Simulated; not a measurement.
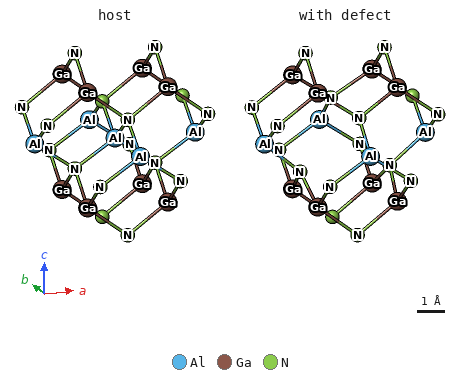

Left: perfect AlGaN2. Right: the same region with one point defect, after relaxing the atoms in a supercell of 32 sites. The picture is a ball-and-stick view of the atoms within 3.8 Å of one point, seen slightly off an axis.

These are results of an electronic-structure code, DFT PBE, scalar-relativistic, plane waves, PAW, not measurements. Settings: plane-wave cutoff 420 eV; k-point mesh 2 × 2 × 2; occupations gaussian; smearing width 0.01 eV; mesh shifted by (0.5, 0.5, 0.5); collinear spin. The cell is small and the k-mesh coarse, so the numbers are rough. A uniform background neutralises the charged cell. The axes drawn are those of the host's conventional cell.

What kind of defect was made?

An aluminium atom is taken out (a vacancy).

The charge state of the cell is −2.

What does the relaxation do around it?

Around the empty Al site the host had 4 N at 1.91 Å; after relaxation the nearest atoms are 4 N at 2.12 Å. Of the host's atoms, a nitrogen atom moves furthest from its site, by 0.21 Å.

Wall-clock times, where recorded: PBE single point (32 atoms), 12 s on 4 threads of Arm Neoverse N1; PBE relaxation (31 atoms), 3.3 min on 4 threads of Intel Xeon at 2.5 GHz (Skylake/Cascade Lake). This isn't a like-for-like benchmark. The machines were shared, and the program was a development build.
